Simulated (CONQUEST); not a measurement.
## Geometry relaxation, with input and output: SnS2 (part 2 of 2)

Continued. System: SnS2 (6 atoms in the cell). Method: Kohn-Sham DFT of a periodic cell, BP86, PseudoDojo NC PBE, no spin polarisation (CONQUEST 1.3); 4×3×3 k-mesh, fermi-dirac of 0.027 eV. The structure derives from an entry of the Crystallography Open Database. It belongs to a series of runs on one base structure; here: edges of the box strained at random at fixed volume.

Geometry of the input (Å; fractional positions):
```
3.6628  0.0000  0.0000
0.0000  5.7771  0.0000
0.0000  0.0000  6.3606
Sn 0.0000  0.0000  0.0000
Sn 0.5000  0.0000  0.5000
S  0.0000  0.7500  0.3333
S  0.5000  0.7500  0.8333
S  0.0000  0.2500  0.6667
S  0.5000  0.2500  0.1667
```

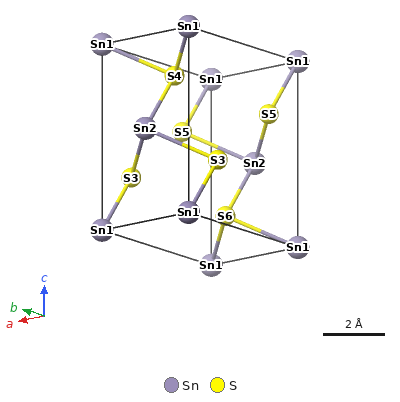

Figure 1. The geometry at step 7 of the log (ball-and-stick view of the cell of the calculation, seen at an oblique angle; atoms are numbered from 1 in the order of the input).

What the program printed, continued:
```
    GeomOpt - Iter:   12 MaxF:   0.01319744 Ha/a0 E:    -201.92230076 Ha dE:    -0.00060441 Ha

    Force Residual:              0.01077653 Ha/a0
    Maximum force:               0.01319744 Ha/a0
    Force tolerance:             0.00050000 Ha/a0
    Energy change:              -0.00060441 Ha
      single_step: initial energy is      -201.922301 Ha
      PulayMixSC: Starting Pulay mixing, A_up =  0.500 A_dn =  0.500
      PulayMixSC: Spin non-polarised calculation.
          Harris-Foulkes Energy            :      -201.926564042213698 Ha
          Free Energy (E-TS)               :      -201.926564361052016 Ha
      PulayMixSC: Pulay iteration     1 residual:              0.31994E-03
          Harris-Foulkes Energy            :      -201.925557854361188 Ha
      PulayMixSC: Pulay iteration     2 residual:              0.16751E-03
          Harris-Foulkes Energy            :      -201.925267690822068 Ha
      PulayMixSC: Pulay iteration     3 residual:              0.49300E-04
          Harris-Foulkes Energy            :      -201.925253107958866 Ha
      PulayMixSC: Pulay iteration     4 residual:              0.36722E-05
          Harris-Foulkes Energy            :      -201.925253115342741 Ha
      PulayMixSC: Pulay iteration     5 residual:              0.34445E-05
          Harris-Foulkes Energy            :      -201.925253025892403 Ha
      PulayMixSC: Pulay iteration     6 residual:              0.29010E-06
      PulayMixSC: Reached SCF tolerance of  0.29010E-06 after      6 iterations
      | Number of electrons      =        52.000037
      |* Harris-Foulkes energy   =      -201.925253025892403 Ha
      |* DFT total energy        =      -201.925253024642302 Ha
      get_E_and_F: Change in energy during last step of electronic optimisation:  0.89450E-07

      force: Forces on atoms (Ha/a0)
      force:  Atom   X              Y              Z
      force:     1   0.0000863384  -0.0000001967   0.0000004364
      force:     2   0.0000418188  -0.0000000234  -0.0000004349
      force:     3  -0.0000238692  -0.0002365841  -0.0000077910
      force:     4  -0.0000412653  -0.0002347163  -0.0000059942
      force:     5  -0.0000238691   0.0002368809   0.0000076834
      force:     6  -0.0000412657   0.0002346557   0.0000064244

      force: Maximum force :        0.00023688(Ha/a0) on atom         5 in y direction
      force: Force Residual:        0.00019840 Ha/a0
      force: Total stress:        -13.77659224     0.00000004     0.00000001 GPa
                             0.00000004    -3.08996377    -0.08719074
                             0.00000001    -0.08719074   -12.89700842
      force: Average pressure:      9.92118814 GPa

      Simulation cell dimensions:     6.9216 a0 x    10.9171 a0 x    12.0198 a0

      Atomic coordinates (a0)
         Atom         X         Y         Z  Species
            1    6.9206    0.0000   -0.0000        1
            2    3.4602   10.9171    6.0099        1
            3    6.9216    7.8280    3.9996        2
            4    3.4607    7.8279   10.0094        2
            5    6.9216    3.0891    8.0203        2
            6    3.4607    3.0891    2.0104        2
    sqnm: search direction has magnitude          0.00159624

    GeomOpt - Iter:   13 MaxF:   0.00023688 Ha/a0 E:    -201.92525303 Ha dE:    -0.00295226 Ha

    Force Residual:              0.00019840 Ha/a0
    Maximum force:               0.00023688 Ha/a0
    Force tolerance:             0.00050000 Ha/a0
    Energy change:              -0.00295226 Ha

    GeomOpt converged in   13 iterations
    sqnm: maximum force below threshold:      0.00024 Ha/a0

    BIBLIOGRAPHY: Please consider citing the following references in the conquest.bib file

    CONQUEST:         Bowler2002pt, Miyazaki2004, Nakata2020
    Basis:            Bowler2019
    DM:               Bowler:2006xr
    Pseudopotentials: Hamann2013, Bowler2019
    XC references from LibXC:

    Warnings written to file Conquest_warnings; please check
```

File coords.dat:
```
    6.9216208191     0.0000000000     0.0000000000
    0.0000000000    10.9170536466     0.0000000000
    0.0000000000     0.0000000000    12.0198278931
6
  0.0000000000   0.0000000000   0.0000000000 1 T T T
  3.4608104096   0.0000000000   6.0099139465 1 T T T
  0.0000000000   8.1877902350   4.0066092937 2 T T T
  3.4608104096   8.1877902350  10.0165232402 2 T T T
  0.0000000000   2.7292634117   8.0132185994 2 T T T
  3.4608104096   2.7292634117   2.0033046529 2 T T T
```

File coord_next.dat:
```
      6.92162081910000015      0.00000000000000000      0.00000000000000000
      0.00000000000000000     10.91705364659999944      0.00000000000000000
      0.00000000000000000      0.00000000000000000     12.01982789310000044
       6
      6.92059450022317346      0.00000298022423278     -0.00000057970222311     1  T  T  T
      3.46019909169257112     10.91705191115041096      6.00991811733212611     1  T  T  T
      6.92156891478841008      7.82798287235214119      3.99956962315543718     2  T  T  T
      3.46074405940202645      7.82794267630322249     10.00943934603786012     2  T  T  T
      6.92156891490212889      3.08907067176367622      8.02026017797933299     2  T  T  T
      3.46074405902404392      3.08911090062752969      2.01039062514141964     2  T  T  T
```

Trajectory as extended XYZ (Å, eV, eV/Å), 14 frames, from step=0 to step=13:
```
6
Lattice="3.6628 0.0000 0.0000 0.0000 5.7771 0.0000 0.0000 0.0000 6.3606" Properties=species:S:1:pos:R:3:forces:R:3 step=0 energy=-5493.79544
Sn    0.0000    0.0000    0.0000    0.0000   0.0000   0.0000
Sn    1.8314    0.0000    3.1803    0.0000   0.0000   0.0000
S     0.0000    4.3328    2.1202    0.0000  -2.2859  -0.0306
S     1.8314    4.3328    5.3005    0.0000  -2.2859  -0.0306
S     0.0000    1.4443    4.2404    0.0000   2.2859   0.0306
S     1.8314    1.4443    1.0601    0.0000   2.2859   0.0306
6
Lattice="3.6628 0.0000 0.0000 0.0000 5.7771 0.0000 0.0000 0.0000 6.3606" Properties=species:S:1:pos:R:3:forces:R:3 step=1 energy=-5493.99871
Sn    0.0000    0.0000    0.0000    0.0000   0.0000   0.0000
Sn    1.8314    0.0000    3.1803    0.0000   0.0000   0.0000
S     0.0000    4.3093    2.1199    0.0000  -2.0129  -0.0194
S     1.8314    4.3093    5.3002    0.0000  -2.0129  -0.0194
S     0.0000    1.4678    4.2407    0.0000   2.0129   0.0194
S     1.8314    1.4678    1.0604    0.0000   2.0129   0.0194
6
Lattice="3.6628 0.0000 0.0000 0.0000 5.7771 0.0000 0.0000 0.0000 6.3606" Properties=species:S:1:pos:R:3:forces:R:3 step=2 energy=-5494.11846
Sn    0.0000    0.0000    0.0000    0.0000   0.0000   0.0000
Sn    1.8314    0.0000    3.1803    0.0000   0.0000   0.0000
S     0.0000    4.2937    2.1198    0.0000  -1.8196  -0.0230
S     1.8314    4.2937    5.3001    0.0000  -1.8196  -0.0230
S     0.0000    1.4833    4.2409    0.0000   1.8196   0.0230
S     1.8314    1.4833    1.0605    0.0000   1.8196   0.0230
6
Lattice="3.6628 0.0000 0.0000 0.0000 5.7771 0.0000 0.0000 0.0000 6.3606" Properties=species:S:1:pos:R:3:forces:R:3 step=3 energy=-5494.21606
Sn    0.0000    0.0000    0.0000    0.0000   0.0000   0.0000
Sn    1.8314    0.0000    3.1803    0.0000   0.0000   0.0000
S     0.0000    4.2796    2.1196    0.0000  -1.6482  -0.0251
S     1.8314    4.2796    5.2999    0.0000  -1.6482  -0.0251
S     0.0000    1.4974    4.2410    0.0000   1.6482   0.0251
S     1.8314    1.4974    1.0607    0.0000   1.6482   0.0251
6
Lattice="3.6628 0.0000 0.0000 0.0000 5.7771 0.0000 0.0000 0.0000 6.3606" Properties=species:S:1:pos:R:3:forces:R:3 step=4 energy=-5494.29677
Sn    0.0000    0.0000    0.0000    0.0000   0.0000   0.0000
Sn    1.8314    0.0000    3.1803    0.0000   0.0000   0.0000
S     0.0000    4.2669    2.1194    0.0000  -1.4976  -0.0214
S     1.8314    4.2669    5.2997    0.0000  -1.4976  -0.0214
S     0.0000    1.5102    4.2413    0.0000   1.4976   0.0214
S     1.8314    1.5102    1.0610    0.0000   1.4976   0.0214
6
Lattice="3.6628 0.0000 0.0000 0.0000 5.7771 0.0000 0.0000 0.0000 6.3606" Properties=species:S:1:pos:R:3:forces:R:3 step=5 energy=-5494.36284
Sn    0.0000    0.0000    0.0000    0.0000   0.0000   0.0000
Sn    1.8314    0.0000    3.1803    0.0000   0.0000   0.0001
S     0.0000    4.2553    2.1192    0.0000  -1.3506  -0.0197
S     1.8314    4.2553    5.2995    0.0000  -1.3506  -0.0197
S     0.0000    1.5218    4.2414    0.0000   1.3506   0.0197
S     1.8314    1.5218    1.0611    0.0000   1.3506   0.0197
6
Lattice="3.6628 0.0000 0.0000 0.0000 5.7771 0.0000 0.0000 0.0000 6.3606" Properties=species:S:1:pos:R:3:forces:R:3 step=6 energy=-5494.41692
Sn    0.0000    0.0000    0.0000    0.0000   0.0000   0.0001
Sn    1.8314    0.0000    3.1803    0.0000   0.0000   0.0000
S     0.0000    4.2448    2.1190    0.0000  -1.2211  -0.0174
S     1.8314    4.2448    5.2993    0.0000  -1.2211  -0.0174
S     0.0000    1.5322    4.2416    0.0000   1.2211   0.0175
S     1.8314    1.5322    1.0613    0.0000   1.2211   0.0175
6
Lattice="3.6628 0.0000 0.0000 0.0000 5.7771 0.0000 0.0000 0.0000 6.3606" Properties=species:S:1:pos:R:3:forces:R:3 step=7 energy=-5494.46081
Sn    0.0000    0.0000    0.0000   -0.0001   0.0000   0.0000
Sn    1.8314    0.0000    3.1803   -0.0002   0.0000   0.0000
S     0.0000    4.2354    2.1189    0.0000  -1.0939  -0.0189
S     1.8314    4.2354    5.2992    0.0000  -1.0940  -0.0189
S     0.0000    1.5417    4.2417    0.0000   1.0939   0.0190
S     1.8314    1.5417    1.0614    0.0000   1.0940   0.0190
6
Lattice="3.6628 0.0000 0.0000 0.0000 5.7771 0.0000 0.0000 0.0000 6.3606" Properties=species:S:1:pos:R:3:forces:R:3 step=8 energy=-5494.49634
Sn    3.6628    0.0000    0.0000   -0.0004   0.0000   0.0000
Sn    1.8314    0.0000    3.1803   -0.0011   0.0000   0.0000
S     0.0000    4.2269    2.1187    0.0000  -0.9849  -0.0160
S     1.8314    4.2269    5.2990    0.0000  -0.9850  -0.0161
S     0.0000    1.5502    4.2419    0.0000   0.9849   0.0160
S     1.8314    1.5502    1.0616    0.0000   0.9850   0.0161
6
Lattice="3.6628 0.0000 0.0000 0.0000 5.7771 0.0000 0.0000 0.0000 6.3606" Properties=species:S:1:pos:R:3:forces:R:3 step=9 energy=-5494.52518
Sn    3.6628    0.0000    0.0000   -0.0027   0.0000   0.0000
Sn    1.8314    0.0000    3.1803   -0.0052   0.0000   0.0000
S     0.0000    4.2192    2.1186   -0.0001  -0.8982  -0.0141
S     1.8314    4.2192    5.2989    0.0000  -0.8981  -0.0141
S     0.0000    1.5578    4.2420   -0.0001   0.8982   0.0141
S     1.8314    1.5578    1.0617    0.0000   0.8981   0.0141
6
Lattice="3.6628 0.0000 0.0000 0.0000 5.7771 0.0000 0.0000 0.0000 6.3606" Properties=species:S:1:pos:R:3:forces:R:3 step=10 energy=-5494.54917
Sn    3.6627    0.0000    0.0000    0.0002   0.0000   0.0000
Sn    1.8313    0.0000    3.1803    0.0012   0.0000   0.0000
S     3.6628    4.2123    2.1185   -0.0007  -0.8205  -0.0145
S     1.8314    4.2123    5.2988   -0.0003  -0.8200  -0.0140
S     3.6628    1.5648    4.2421   -0.0007   0.8205   0.0145
S     1.8314    1.5648    1.0618   -0.0003   0.8200   0.0140
6
Lattice="3.6628 0.0000 0.0000 0.0000 5.7771 0.0000 0.0000 0.0000 6.3606" Properties=species:S:1:pos:R:3:forces:R:3 step=11 energy=-5494.56927
Sn    3.6627    0.0000    0.0000   -0.0045   0.0000   0.0000
Sn    1.8313    0.0000    3.1803   -0.0028   0.0000   0.0000
S     3.6627    4.2059    2.1183   -0.0002  -0.7454  -0.0184
S     1.8314    4.2059    5.2987   -0.0002  -0.7455  -0.0185
S     3.6627    1.5712    4.2423   -0.0002   0.7454   0.0184
S     1.8314    1.5711    1.0619   -0.0002   0.7455   0.0185
6
Lattice="3.6628 0.0000 0.0000 0.0000 5.7771 0.0000 0.0000 0.0000 6.3606" Properties=species:S:1:pos:R:3:forces:R:3 step=12 energy=-5494.58572
Sn    3.6626    0.0000    0.0000    0.0011   0.0000   0.0000
Sn    1.8313    0.0000    3.1803    0.0008   0.0000   0.0000
S     3.6627    4.2001    2.1181   -0.0004  -0.6785  -0.0121
S     1.8314    4.2001    5.2984   -0.0006  -0.6786  -0.0123
S     3.6627    1.5769    4.2425   -0.0004   0.6785   0.0121
S     1.8314    1.5769    1.0622   -0.0006   0.6786   0.0123
6
Lattice="3.6628 0.0000 0.0000 0.0000 5.7771 0.0000 0.0000 0.0000 6.3606" Properties=species:S:1:pos:R:3:forces:R:3 step=13 energy=-5494.66605
Sn    3.6622    0.0000    0.0000    0.0044   0.0000   0.0000
Sn    1.8311    5.7771    3.1803    0.0022   0.0000   0.0000
S     3.6627    4.1424    2.1165   -0.0012  -0.0122  -0.0004
S     1.8313    4.1424    5.2968   -0.0021  -0.0121  -0.0003
S     3.6627    1.6347    4.2441   -0.0012   0.0122   0.0004
S     1.8313    1.6347    1.0639   -0.0021   0.0121   0.0003
```

Key numbers:

- outcome: converged
- space group (tolerance 0.01 Å): C2/m (12)
- electrons treated: 52
- free energy: −5494.6661 eV
- Fermi energy: −4.848 eV
- gap on the k-point mesh: 0.57 eV
- pressure: 9.92 GPa
- final volume: 134.59 Å³
- largest force (length of the vector) at the end: 0.012 eV/Å
- final cell: a = 3.663 Å, b = 5.777 Å, c = 6.361 Å, α = 90.00°, β = 90.00°, γ = 90.00°
- hardware: 1 thread of Intel Xeon (Emerald Rapids), 64 GiB of memory available, shared host

Remarks:

Further notes kept with the run: read_and_write: Functional in input file differs to pseudopotential but proceeding: -106132 101. Points of doubt noted for this run: potential of other functional; small atomic basis.
